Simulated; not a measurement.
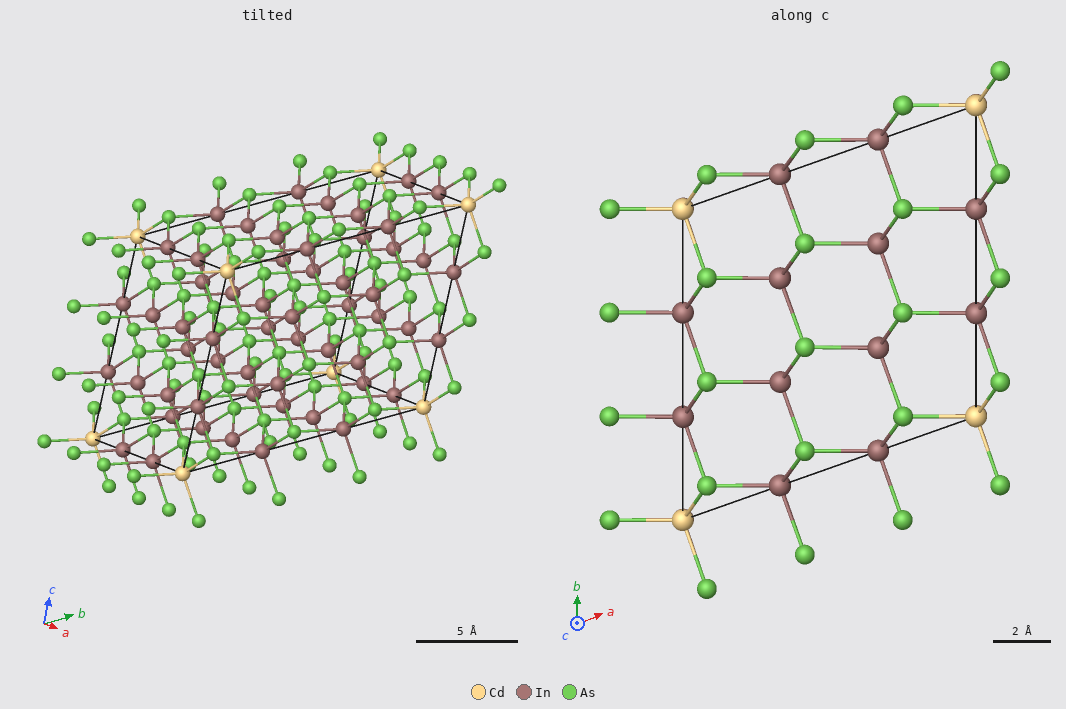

This ball-and-stick model is shown slightly off an axis and along the c axis. The frame is the simulation cell; atoms at its boundary are shown with their periodic copies. A few atoms beyond the faces are included. Cell: a = 12.804 Å, b = 12.804 Å, c = 12.804 Å, α = 60.00°, β = 60.00°, γ = 60.00°.

Explain the picture.

The material is CdIn26As27. It belongs to space group F-43m (No. 216) and has a face-centred cubic lattice. Counting shared atoms by their share gives 1 Cd, 26 In, 27 As, or 54 atoms. Around each Cd lie four As in a tetrahedral arrangement at about 2.6 Å. Each In atom has four As in a tetrahedral arrangement at about 2.6 Å around it. Coordination numbers (contacts within bonding distance): As 4. The bonds build a three-dimensional framework.

Starting structure: a structure as deposited in the Crystallography Open Database, repeated into a supercell with a point defect put in. The atoms were relaxed in a fixed cell with DFT, PBE, plane-wave PAW, scalar-relativistic.

At this level of theory the cell isn't at rest (compressed, at 4 GPa), so its distances can differ from those at equilibrium, the more so the softer the solid.

Cost: a run of the calculation behind this (54 atoms in its input) took 3 min of wall time on 4 threads of Arm Neoverse V2, with a peak memory of 4.7 GiB. Command: `dft run input.yaml --threads 4 --pin off --max-ram 8192MiB --backend cpu --events-out ev --progress --plain --runs-dir out`. The host was shared with other jobs. The program was a development build.
